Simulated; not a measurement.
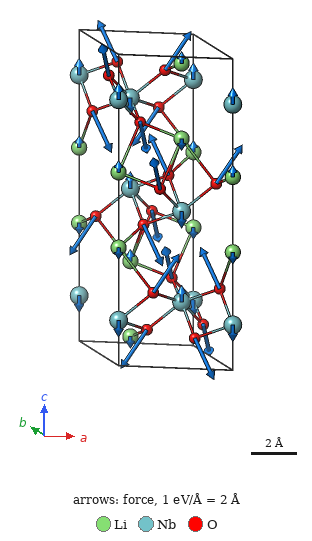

Starting geometry of crystalline LiNbO₃ (set up in R-3) with the computed forces as blue arrows. A ball-and-stick model of the conventional cell (3 times the calculation's cell), seen slightly off an axis. Lengths and directions refer to the drawn axes.

The calculation used DFT, PBE, plane-wave PAW, default files, scalar-relativistic. (plane-wave cutoff 420 eV; k-point mesh 7 × 7 × 7; occupations fermi dirac; smearing width 0.02 eV; no spin polarisation; atoms relaxed in a fixed cell; force threshold 0.02 eV/Å; at most 60 steps)

Is this structure relaxed? If not, where do the atoms go?

It isn't relaxed: the largest force vector, on O atoms, is 1.07 eV/Å. The final displacements follow the starting forces only in part (cosine between the two patterns 0.57). The largest moves, 0.32 Å, are those of Li atoms. Largest moves by element: Li 0.32 Å, O 0.12 Å, Nb 0.03 Å. The cell stays as it was. Some distances before and after: Li–O 2.563 → 2.259 Å, Li–O 2.006 → 2.146 Å, Nb–O 2.056 → 2.144 Å, Nb–O 1.919 → 1.890 Å. Among the angles between lasting bonds that change: O–Li–O 108.1° → 102.1°, O–Nb–O 88.5° → 93.7°, O–Nb–O 82.9° → 79.7°. The space group stays R-3 (No. 148). Over 5 geometry steps the energy falls by 41.6 meV per atom. Largest force component: 0.87 eV/Å at the start, 0.017 eV/Å at the end.

Timing: the run behind this (10 atoms in its input) took 17 s of wall time on 4 threads of Intel Xeon Platinum 8488C (Sapphire Rapids), with a peak memory of 0.64 GiB. The command was `dft run input.yaml --threads 4 --pin off --max-ram 8192MiB --backend cpu --events-out ev --progress --plain --runs-dir out`. The host was shared, so the time is rough. The program was a development build.
